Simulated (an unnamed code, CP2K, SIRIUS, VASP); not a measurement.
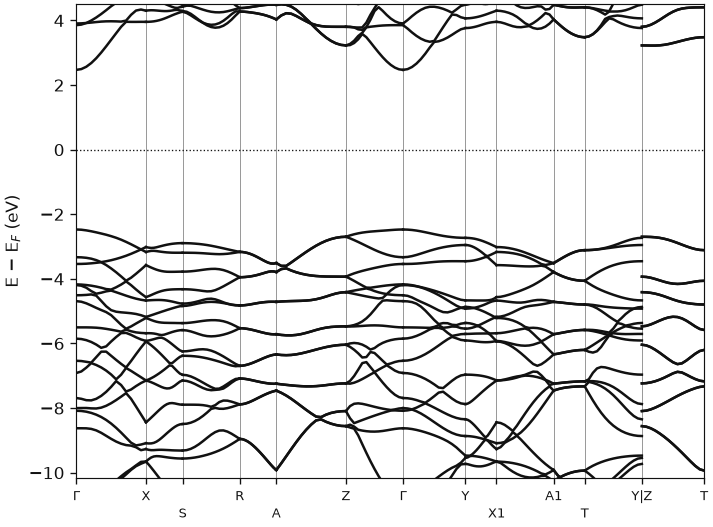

Band structure. Energies are counted from the Fermi level, put mid-gap where there is a gap.

**Which system does the plot belong to?**
A. wurtzite SiC, space group P6_3mc, 4 atoms in the cell (a = 3.076 Å, c = 5.048 Å (hexagonal axes)); LDA
B. Si₂N₂O, space group Cmc2_1 (No. 36), 10 atoms in the primitive cell (a = 5.25 Å, b = 5.25 Å, c = 4.87 Å, α = 90.00°, β = 90.00°, γ = 63.45°); PBEsol
C. hcp Co, space group P6_3/mmc, 2 atoms in the cell (a = 2.472 Å, c = 4.021 Å (hexagonal axes)); revPBE
D. BaHCl, space group P4/nmm, 6 atoms in the cell (a = 4.408 Å, c = 7.202 Å (tetragonal axes)); PBEsol

B. An insulator. The gap along this path is 4.94 eV and direct: both edges lie at Γ. The top valence level at Γ is a single band, not degenerate (spin aside). The top valence band spans 1.1 eV and the lowest conduction band 1.8 eV.

VASP; PBEsol, VASP PAW PBE potentials, release 64 (Si, N, O), no spin polarisation, no spin-orbit coupling, 4×4×4 k mesh, 520 eV cutoff.

The PAW data sets were made with another functional. LDA, GGA and most meta-GGA functionals understate gaps. The cell comes from a database of computed structures, and whether it is the stable form of this composition wasn't checked. The cell was derived from a database entry in an earlier step, so it needn't be the measured one. In reduced coordinates of the cell that was run, X is (0.346, −0.346, 0), S is (0, −0.5, 0), R is (0, −0.5, −0.5), A is (0.346, −0.346, −0.5), Z is (0, 0, −0.5), Y is (−0.5, −0.5, 0), X1 is (−0.346, −0.654, 0), A1 is (−0.346, −0.654, −0.5) and T is (−0.5, −0.5, −0.5).

How long it took:

- VASP: 269 s of wall time on 1 core of an AMD EPYC 9R45 (Zen 5), started by `mpirun -np 1 vasp_std > vasp.out`.

The time is that of one run on a shared host, so it is rough.
